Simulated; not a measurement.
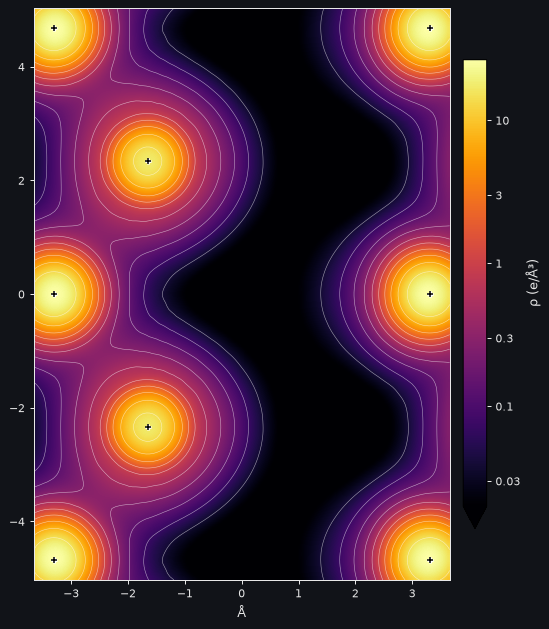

The valence charge density (pseudo) on a plane through atoms (crosses mark nuclei in the plane).

Method: DFT PBE, scalar-relativistic, plane waves, PAW.

Candidates:
A. Cd₁₄InTe₁₆ (cell charge −1, with a compensating background) (cell with a defect), a = 11.46 Å, b = 11.46 Å, c = 11.46 Å, α = 109.47°, β = 109.47°, γ = 109.47°. The program warned that a starting moment wasn't kept; spin-polarised, but the moments vanished.
B. CdTe, a = 6.62 Å, b = 6.62 Å, c = 6.62 Å, α = 90.00°, β = 90.00°, γ = 90.00°. Space group F-43m.
C. GaP, a = 5.51 Å, b = 5.51 Å, c = 5.51 Å, α = 90.00°, β = 90.00°, γ = 90.00°. Space group F-43m.

**Which system is this?**

Candidate B: CdTe on the (110) plane of the conventional cell, which holds Cd and Te. Cd–Te (2.87 Å): the density is about 0.32 e/Å³ at the midpoint.

Timing: 3 timed runs behind this (inputs of 2 to 31 atoms) needed 8.2 s to 9.4 min of wall time each, on 1 to 8 threads of various Arm Neoverse and Intel Xeon processors. The hosts were shared with other jobs. The program was a development build.
